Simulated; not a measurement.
**Two runs on La2MgTiO6**

System: La2MgTiO6 (P2₁/c, 20 atoms in the cell).
Method of run A: DFT, PBE0, plane waves, PAW, no spin polarisation.

The structure derives from a Materials Project entry. The geometry comes from this level: r2SCAN. Text and figures count atoms from 1; the logs count them from 0 in places.

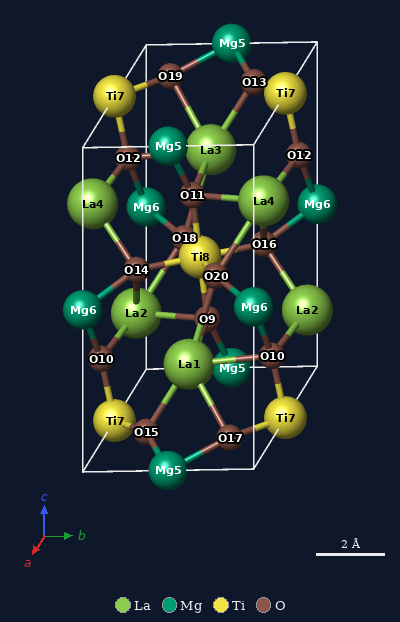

**Figure 1.** The structure as given in the input (ball-and-stick view of the cell of the calculation, set on other vectors, seen at an oblique angle; atoms are numbered from 1 in the order of the input).

### Input file, run A
```yaml
crystal:
  lattice:
    - [5.5579925434, 0.0, 2.38567e-05]
    - [0.0, 5.5865131793, 0.0]
    - [-5.5448480522, 0.0, 7.8664198334]
  atoms:
    - { symbol: La, position: [0.25639325, 0.467876081, 0.7495145828] }
    - { symbol: La, position: [0.74360675, 0.967876081, 0.7504854172] }
    - { symbol: La, position: [0.74360675, 0.532123919, 0.2504854172] }
    - { symbol: La, position: [0.25639325, 0.032123919, 0.2495145828] }
    - { symbol: Mg, position: [0.0, 0.5, 0.0] }
    - { symbol: Mg, position: [0.0, 0.0, 0.5] }
    - { symbol: Ti, position: [0.5, 0.0, 0.0] }
    - { symbol: Ti, position: [0.5, 0.5, 0.5] }
    - { symbol: O, position: [0.8207434995, 0.5171707745, 0.7429391762] }
    - { symbol: O, position: [0.1792565005, 0.0171707745, 0.7570608238] }
    - { symbol: O, position: [0.1792565005, 0.4828292255, 0.2570608238] }
    - { symbol: O, position: [0.8207434995, 0.9828292255, 0.2429391762] }
    - { symbol: O, position: [0.3338614005, 0.278558798, 0.0421772923] }
    - { symbol: O, position: [0.6661385995, 0.778558798, 0.4578227077] }
    - { symbol: O, position: [0.6661385995, 0.721441202, 0.9578227077] }
    - { symbol: O, position: [0.3338614005, 0.221441202, 0.5421772923] }
    - { symbol: O, position: [0.7360371288, 0.2089260929, 0.9594164725] }
    - { symbol: O, position: [0.2639628712, 0.7089260929, 0.5405835275] }
    - { symbol: O, position: [0.2639628712, 0.7910739071, 0.0405835275] }
    - { symbol: O, position: [0.7360371288, 0.2910739071, 0.4594164725] }
kpoints:
  mp_grid: { grid: [4, 4, 2] }
  band_path:
    path:
      - [0.0, 0.0, 0.0]
      - [0.0, 0.5, 0.0]
      - [0.0, 0.5, 0.5]
      - [0.0, 0.0, 0.5]
      - [-0.5, 0.0, 0.5]
      - [-0.5, 0.5, 0.5]
      - [-0.5, 0.5, 0.0]
      - [-0.5, 0.0, 0.0]
    npoints: 1
hamiltonian:
  xc: pbe0
scf:
  occupations: { method: fixed }
  n_extra_bands: 9
output:
  forces: true
  stress: true
  eigenvalues: true
```

Hardware: 1 × NVIDIA H100 80GB HBM3, 2 threads of AMD EPYC (Zen 3), 1656 GiB of memory available, shared host.

### Output, shortened to warnings, some set-up lines, iterations and results (run A)
```
Warning: output.stress: scf.convergence.dr2_threshold = 1e-7 eV (the SCF's general default) is looser than the 1.6e-9 eV advised for a printed stress (1e-10 eV for each atom of the cell: 20, of which 16 are counted). What an SCF threshold leaves in a stress goes as its square root, and in the free energy as the threshold itself, and one threshold admits the most on a small cell: of the crystals …
Warning: output.stress: scf.exx.energy_threshold = 1e-6 eV is looser than the 1.6e-7 eV advised for a stress under a hybrid functional (1e-8 eV for each atom of the cell: 20, of which 16 are counted). Every SCF of the exchange loop can meet its threshold on dr2 while the loop round them stops early: no threshold on dr2 bounds what that leaves in the stress. Set scf.exx.energy_threshold to 1.6e-7 …
Basis set: ecut = 420 eV, 4803 PW (Γ), exchange–correlation on 80×80×144 points (8 copies of the dense FFT grid, shifted against one another)
Symmetry: 4 space group operations
k-points: 18 of 32
Initial density: superposition of atomic densities (neutral atoms: chi_scale 0, normalization atom), corrected by the library's trained network
[...]
SCF iter   1: F=—  HF=-40691.869245 eV  |F-HF|=—  |Δ(HF+E_count)|=         —  Δρ=2.44e-3  dr2=6.49e-3  ethr=1.77e-3  ⟨swp⟩=5.1  Hψ=7871  notcnv=0
SCF iter   2: F=—  HF=-40691.884200 eV  |F-HF|=—  |Δ(HF+E_count)|=   1.50e-2  Δρ=1.36e-3  dr2=2.24e-3  ethr=4.05e-6  ⟨swp⟩=8.2  Hψ=7201  notcnv=0  defer=77
SCF iter   3: F=—  HF=-40691.885391 eV  |F-HF|=—  |Δ(HF+E_count)|=   1.19e-3  Δρ=9.29e-4  dr2=1.65e-3  ethr=1.40e-6  ⟨swp⟩=5.6  Hψ=5427  notcnv=0  defer=1
SCF iter   4: F=-40691.885318 eV  HF=-40691.885528 eV  |F-HF|=2.10e-4  |Δ(HF+E_count)|=   1.38e-4  Δρ=3.53e-4  dr2=3.64e-4  ethr=1.03e-6  ⟨swp⟩=6.0  Hψ=4827  notcnv=0
SCF 1 stopped early in 4 iterations: F = -40691.885318 eV  dr2 = 3.64e-4
[... 14 lines ...]
SCF iter   7: F=-40705.802726 eV  HF=-40705.802726 eV  |F-HF|=4.15e-10  |Δ(HF+E_count)|=   7.38e-9  Δρ=7.62e-7  dr2=3.96e-9  ethr=6.04e-12  ⟨swp⟩=6.1  Hψ=5258  notcnv=0  …
SCF 3 converged in 7 iterations: F = -40705.802726 eV  dr2 = 3.96e-9
SCF iter   1: F=—  HF=-40705.802727 eV  |F-HF|=—  |Δ(HF+E_count)|=         —  Δρ=2.63e-6  dr2=2.05e-8  ethr=6.11e-10  ⟨swp⟩=16.9  Hψ=4800  notcnv=0
SCF iter   2: F=-40705.802727 eV  HF=-40705.802727 eV  |F-HF|=4.95e-10  |Δ(HF+E_count)|=   2.12e-9  Δρ=7.08e-7  dr2=2.68e-9  ethr=1.01e-11  ⟨swp⟩=6.1  Hψ=5332  notcnv=0
SCF 4 converged in 2 iterations: F = -40705.802727 eV  dr2 = 2.68e-9
  Residual-converged pass: ⟨swp⟩=3.0  Hψ=3670  notcnv=0  max |occ|·‖R‖ = 2.1e-6 eV (tolerance 2.1e-6 eV)  dr2=2.69e-9  dr2_onsite=1.83e-10  max |Δocc| = 0.0e0
hybrid outer 3: dexx = +1.060e-8 eV, tail = 5.82e-9 eV, Δε = 1.29e-4 eV (about 2.81e-5 eV left of the loop's levels), ΔF = 1.01e-4 eV/Å (tail 3.07e-4)
the search or the solves at the SCF's close seem to have found levels that the self-consistency loop had missed (the run counts 8). By its estimate they hold under 1e-12 electrons; where the run keeps them, the occupations were computed again with them
NSCF: frozen V_eff on 8 k-points
hybrid SCF converged: 3 outer / 16 inner (+4 warm-up), last move |dexx| = 1.06e-8 eV, tail = 5.82e-9 eV
Stability not checked: this state was not tested for a lower state beside it, because the functional holds exact exchange (a hybrid, or Hartree-Fock), whose exchange loop this test does not read (fock_operator; see scf.lower_state_search)
Free energy (F): -40705.802727 eV
Frozen-core exchange: fock
Harris-Foulkes:  -40705.802727 eV  (|F-HF|=4.95e-10)
Internal energy: -40705.802727 eV  (E = F + TS)
E sigma→0 (E₀):  -40705.802727 eV
Fermi energy:    9.099171 eV
--- Per-component energies (eV) ---
  E_band       = -1182.728007
  E_kinetic    = 3597.582085
  E_local      = -9328.636837  (includes V_loc(G=0)·N_el)
  E_nonlocal   = 1126.914855
  E_hartree    = 3475.645467
  E_xc         = -1326.010810
  E_vxc        = -1595.556789  (∫ρ·V_xc dr)
  E_exx        = -572.491783  (= α·E_x^exact, valence–valence)
  E_paw        = -26062.888380  (= ΣΔE_a)
  E_vpaw       = -789.368516  (= ΣTr[D̂ρ^β])
  E_aug_tail   = 0.029612  (compensation charges beyond the density's cutoff)
  E_ewald      = -11614.536975
  E_core_change = -1.409962  (= ΣΔE_core)
  E_smearing   = -0.000000  (= −TS)
  E_closure    = 0.000001  (closes the sum)
  Σ components = -40705.802727   (vs F -40705.802727, Δ=7.28e-12)
--- Forces (eV/Å), atoms counted from 1 ---
  atom   1  La     0.01819558    -0.04291667    -0.00106126
  atom   2  La    -0.01819558    -0.04291667     0.00106126
  atom   3  La    -0.01819558     0.04291667     0.00106126
  atom   4  La     0.01819558     0.04291667    -0.00106126
  atom   5  Mg    -0.00000000     0.00000000     0.00000000
  atom   6  Mg     0.00000000     0.00000000     0.00000000
  atom   7  Ti     0.00000000     0.00000000     0.00000000
  atom   8  Ti     0.00000000     0.00000000     0.00000000
  atom   9  O      0.02523577     0.04466081    -0.20351819
  atom  10  O     -0.02523577     0.04466081     0.20351819
  atom  11  O     -0.02523577    -0.04466081     0.20351819
  atom  12  O      0.02523577    -0.04466081    -0.20351819
  atom  13  O      0.14826275    -0.13040851     0.02877387
[...]
```

The input of run B differs as follows (lines with − go, lines with + come):
```diff
-  xc: pbe0
+  xc: hse06
```

How does run B compare with run A?

The total energies belong to different methods, so their difference says nothing on which is more stable or more accurate. The gap on the mesh goes from 5.70 to 4.94 eV. The functional changes from PBE0 to HSE06. The number of SCF iterations is the same.

### Output, shortened to warnings, some set-up lines, iterations and results (run B)
```
Warning: output.stress: scf.convergence.dr2_threshold = 1e-7 eV (the SCF's general default) is looser than the 1.6e-9 eV advised for a printed stress (1e-10 eV for each atom of the cell: 20, of which 16 are counted). What an SCF threshold leaves in a stress goes as its square root, and in the free energy as the threshold itself, and one threshold admits the most on a small cell: of the crystals …
Warning: output.stress: scf.exx.energy_threshold = 1e-6 eV is looser than the 1.6e-7 eV advised for a stress under a hybrid functional (1e-8 eV for each atom of the cell: 20, of which 16 are counted). Every SCF of the exchange loop can meet its threshold on dr2 while the loop round them stops early: no threshold on dr2 bounds what that leaves in the stress. Set scf.exx.energy_threshold to 1.6e-7 …
Basis set: ecut = 420 eV, 4803 PW (Γ), exchange–correlation on 80×80×144 points (8 copies of the dense FFT grid, shifted against one another)
Symmetry: 4 space group operations
k-points: 18 of 32
Initial density: superposition of atomic densities (neutral atoms: chi_scale 0, normalization atom), corrected by the library's trained network
[...]
SCF iter   1: F=—  HF=-40691.871590 eV  |F-HF|=—  |Δ(HF+E_count)|=         —  Δρ=2.44e-3  dr2=6.37e-3  ethr=1.77e-3  ⟨swp⟩=5.1  Hψ=7871  notcnv=0
SCF iter   2: F=—  HF=-40691.886564 eV  |F-HF|=—  |Δ(HF+E_count)|=   1.50e-2  Δρ=1.35e-3  dr2=2.19e-3  ethr=3.98e-6  ⟨swp⟩=8.2  Hψ=7212  notcnv=0  defer=72
SCF iter   3: F=—  HF=-40691.887783 eV  |F-HF|=—  |Δ(HF+E_count)|=   1.22e-3  Δρ=9.34e-4  dr2=1.68e-3  ethr=1.37e-6  ⟨swp⟩=5.6  Hψ=5437  notcnv=0  defer=1
SCF iter   4: F=-40691.887700 eV  HF=-40691.887904 eV  |F-HF|=2.04e-4  |Δ(HF+E_count)|=   1.22e-4  Δρ=3.49e-4  dr2=3.55e-4  ethr=1.05e-6  ⟨swp⟩=6.0  Hψ=4813  notcnv=0
SCF 1 stopped early in 4 iterations: F = -40691.887700 eV  dr2 = 3.55e-4
[... 14 lines ...]
SCF iter   7: F=-40708.259535 eV  HF=-40708.259535 eV  |F-HF|=1.43e-9  |Δ(HF+E_count)|=   5.43e-9  Δρ=9.25e-7  dr2=3.34e-9  ethr=5.96e-12  ⟨swp⟩=6.7  Hψ=5450  notcnv=0  …
SCF 3 converged in 7 iterations: F = -40708.259535 eV  dr2 = 3.34e-9
SCF iter   1: F=—  HF=-40708.259534 eV  |F-HF|=—  |Δ(HF+E_count)|=         —  Δρ=2.68e-6  dr2=2.19e-8  ethr=4.34e-10  ⟨swp⟩=17.1  Hψ=4857  notcnv=0
SCF iter   2: F=-40708.259534 eV  HF=-40708.259534 eV  |F-HF|=7.42e-10  |Δ(HF+E_count)|=   3.74e-9  Δρ=7.90e-7  dr2=2.07e-9  ethr=1.23e-11  ⟨swp⟩=6.0  Hψ=5034  notcnv=0
SCF 4 converged in 2 iterations: F = -40708.259534 eV  dr2 = 2.07e-9
  Residual-converged pass: ⟨swp⟩=3.0  Hψ=4107  notcnv=0  max |occ|·‖R‖ = 1.9e-6 eV (tolerance 2.1e-6 eV)  dr2=2.17e-9  dr2_onsite=1.93e-10  max |Δocc| = 0.0e0
hybrid outer 3: dexx = +7.135e-9 eV, tail = 4.56e-9 eV, Δε = 1.46e-4 eV (about 3.29e-5 eV left of the loop's levels), ΔF = 1.19e-4 eV/Å (tail 2.78e-4)
the search or the solves at the SCF's close seem to have found levels that the self-consistency loop had missed (the run counts 10). By its estimate they hold under 1e-12 electrons; where the run keeps them, the occupations were computed again with them
NSCF: frozen V_eff on 8 k-points
hybrid SCF converged: 3 outer / 16 inner (+4 warm-up), last move |dexx| = 7.13e-9 eV, tail = 4.56e-9 eV
Stability not checked: this state was not tested for a lower state beside it, because the functional holds exact exchange (a hybrid, or Hartree-Fock), whose exchange loop this test does not read (fock_operator; see scf.lower_state_search)
Free energy (F): -40708.259534 eV
Frozen-core exchange: fock
Harris-Foulkes:  -40708.259534 eV  (|F-HF|=7.42e-10)
Internal energy: -40708.259534 eV  (E = F + TS)
E sigma→0 (E₀):  -40708.259534 eV
Fermi energy:    9.482459 eV
--- Per-component energies (eV) ---
  E_band       = -1117.189064
  E_kinetic    = 3597.873344
  E_local      = -9327.719285  (includes V_loc(G=0)·N_el)
  E_nonlocal   = 1125.821593
  E_hartree    = 3475.789535
  E_xc         = -1380.671469
  E_vxc        = -1647.535889  (∫ρ·V_xc dr)
  E_exx        = -505.933650  (= α·E_x^exact, valence–valence)
  E_paw        = -26077.498387  (= ΣΔE_a)
  E_vpaw       = -805.370561  (= ΣTr[D̂ρ^β])
  E_aug_tail   = 0.029564  (compensation charges beyond the density's cutoff)
  E_ewald      = -11614.536975
  E_core_change = -1.413806  (= ΣΔE_core)
  E_smearing   = -0.000000  (= −TS)
  E_closure    = 0.000003  (closes the sum)
  Σ components = -40708.259534   (vs F -40708.259534, Δ=-7.28e-12)
--- Forces (eV/Å), atoms counted from 1 ---
  atom   1  La     0.02141455    -0.04785840    -0.00143512
  atom   2  La    -0.02141455    -0.04785840     0.00143512
  atom   3  La    -0.02141455     0.04785840     0.00143512
  atom   4  La     0.02141455     0.04785840    -0.00143512
  atom   5  Mg     0.00000000     0.00000000     0.00000000
  atom   6  Mg     0.00000000     0.00000000     0.00000000
  atom   7  Ti     0.00000000     0.00000000     0.00000000
  atom   8  Ti     0.00000000     0.00000000     0.00000000
  atom   9  O      0.03499628     0.05124168    -0.19900335
  atom  10  O     -0.03499628     0.05124168     0.19900335
  atom  11  O     -0.03499628    -0.05124168     0.19900335
  atom  12  O      0.03499628    -0.05124168    -0.19900335
  atom  13  O      0.14733780    -0.12337333     0.03709076
[...]
```

### The two runs side by side

| quantity | run A | run B |
| --- | --- | --- |
| outcome | converged | converged |
| free energy per atom (eV) | −2035.2901 | −2035.4130 |
| gap on the mesh (eV) | 5.70 | 4.94 |
| pressure (GPa) | −1.61 | −1.65 |
| largest force (eV/Å) | 0.214 | 0.212 |
| SCF iterations | 20 | 20 |
| irreducible k-points | 18 | 18 |
| plane waves at Γ | 4803 | 4803 |
| wall time (shared host) | 2.6 min | 3 min |

For both runs: Warnings: the exchange loop's threshold is looser than advised for the stress; the SCF threshold is looser than advised for the printed stress.
